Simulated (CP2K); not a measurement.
## Energy of Co along an even scaling of the cell

System: Co (2 atoms in the cell).
Method: Kohn-Sham DFT of a periodic cell, PBE, GTH-PBE with UZH-TZVP basis, spin-polarised (CP2K 2026.2).

The 6 runs differ only in the geometry, by an even scaling of the cell at fixed fractional positions. The structure derives from a Materials Project entry.

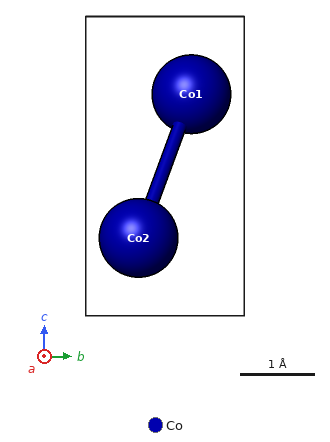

Figure 1. The structure of run 4 (ball-and-stick view of the cell of the calculation, along the a axis; atoms are numbered from 1 in the order of the input).

**Input of run 4**
```
&GLOBAL
  PROJECT co_eos
  RUN_TYPE ENERGY_FORCE
  PRINT_LEVEL LOW
&END GLOBAL
&FORCE_EVAL
  METHOD QS
  STRESS_TENSOR ANALYTICAL
  &DFT
    BASIS_SET_FILE_NAME BASIS_MOLOPT_UZH
    POTENTIAL_FILE_NAME POTENTIAL_UZH
    UKS T
    MULTIPLICITY 5
    WFN_RESTART_FILE_NAME previous-RESTART.kp
    &MGRID
      CUTOFF 850
      REL_CUTOFF 60
      NGRIDS 4
    &END MGRID
    &QS
      METHOD GPW
      EPS_DEFAULT 1.0E-10
    &END QS
    &KPOINTS
      SCHEME MONKHORST-PACK 12 12 7
      GAMMA_CENTERED T
      SYMMETRY T
      SYMMETRY_BACKEND SPGLIB
    &END KPOINTS
    &SCF
      SCF_GUESS RESTART
      EPS_SCF 1.0E-6
      MAX_SCF 150
      ADDED_MOS 16 20
      CHOLESKY OFF
      EPS_EIGVAL 1.0E-7
      &DIAGONALIZATION ON
        ALGORITHM STANDARD
      &END DIAGONALIZATION
      &MIXING ON
        METHOD PULAY_MIXING
        ALPHA 0.4
        BETA 1.5
        NBUFFER 6
      &END MIXING
      &SMEAR ON
        METHOD FERMI_DIRAC
        ELECTRONIC_TEMPERATURE [K] 580.226
      &END SMEAR
    &END SCF
    &XC
      &XC_FUNCTIONAL PBE
      &END XC_FUNCTIONAL
    &END XC
    &PRINT
      &KPOINTS ON
      &END KPOINTS
      &MULLIKEN ON
      &END MULLIKEN
      &MO ON
        ENERGIES T
        OCCUPATION_NUMBERS T
        &EACH
          QS_SCF 0
        &END EACH
        ADD_LAST NUMERIC
      &END MO
    &END PRINT
  &END DFT
  &SUBSYS
    &CELL
      ABC 2.5038379689 2.5038379690 4.0901994896
      ALPHA_BETA_GAMMA 90.0000000000 90.0000000000 120.0000000002
      PERIODIC XYZ
    &END CELL
    &COORD
      SCALED
      Co  0.3333333333 0.6666666667 0.7401390000
      Co  0.6666666667 0.3333333333 0.2598610000
    &END COORD
    &KIND Co
      BASIS_SET TZVP-MOLOPT-PBE-GTH-q17
      POTENTIAL GTH-PBE-q17
      MAGNETIZATION 2.0
    &END KIND
    &PRINT
      &ATOMIC_COORDINATES ON
      &END ATOMIC_COORDINATES
      &CELL ON
      &END CELL
    &END PRINT
  &END SUBSYS
  &PRINT
    &FORCES ON
    &END FORCES
    &STRESS_TENSOR ON
    &END STRESS_TENSOR
  &END PRINT
&END FORCE_EVAL
```

Command:
```bash
OMP_NUM_THREADS=1 cp2k.psmp -i co_eos.inp -o co_eos.out
```

Run 2 has the same physical settings and fractional positions; its lattice vectors (Å) are:
```
   2.453748    0.000000    0.000000
  -1.226874    2.125008    0.000000
   0.000000    0.000000    4.008373
```

**Results, with one run withheld**

```csv
run,volume per atom (Å³),"free energy per atom, from the lowest run given (meV)",pressure (GPa)
1,10.233,39.78,17.96
2,10.450,?,?
3,10.668,6.38,6.98
4,11.103,0.00,−1.95
5,11.321,5.22,−5.65
6,11.539,15.16,−8.91
```

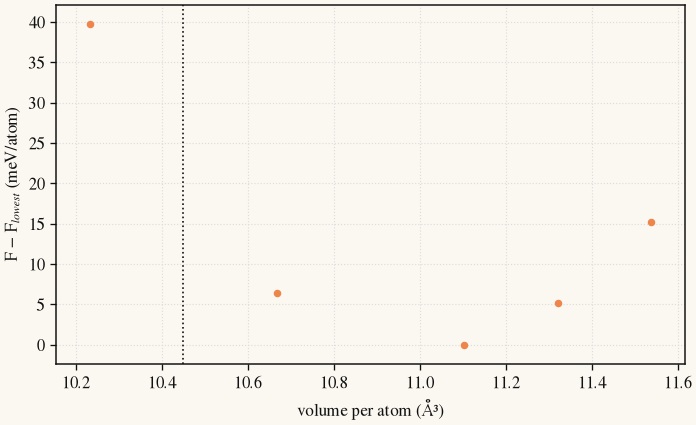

Figure 2. Free energy per atom of the runs given; the dotted line marks run 2.

What should run 2 give?

A cubic polynomial in V^(−2/3) (the Birch–Murnaghan form), fitted to the 5 runs given, misses them by at most 0.02 meV per atom. With x = V^(−2/3) − 0.20272 Å⁻², it reads F = −0.48667 + 430.2 x + 3.9834e+05 x² + 8.371e+05 x³ (meV per atom). At run 2 it gives 19.33 meV per atom, and the run itself gives 19.36. The slope of the fit gives a pressure −dF/dV of 12.21 GPa there, and the run prints 12.20 GPa. The fit has its minimum at 11.000 Å³ per atom, where V d²F/dV² gives 210 GPa. Cell shape and fractional positions are held, so this is the stiffness under even scaling; the relaxed bulk modulus wasn't computed.

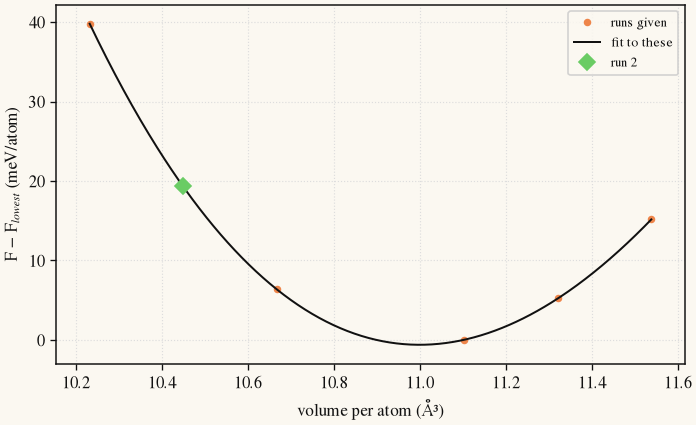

Figure 3. The fit and the withheld run.

**Some lines of the output (run 2)**
```
[...]
 CELL| Volume [angstrom^3]:                                            20.900594
 CELL_REF| Volume [angstrom^3]:                                        20.900594
                        Smear method:                                FERMI_DIRAC
  Step     Update method      Time    Convergence         Total energy    Change
  Fermi energy:                                                 0.53365676317971
  Total energy:                                              -290.73957095794748
  Total energy (extrapolated to T->0):                       -290.73931846660599
 MO| E(Fermi):            0.533657 a.u.         14.521539 eV
```

Cost: 6 timed runs behind this (PBE single point; inputs of 2 atoms) took 2.7 to 6.3 min of wall time each (median 3.8 min), on one thread of Intel Xeon Platinum 8488C (Sapphire Rapids). The hosts were shared, so the times are rough.
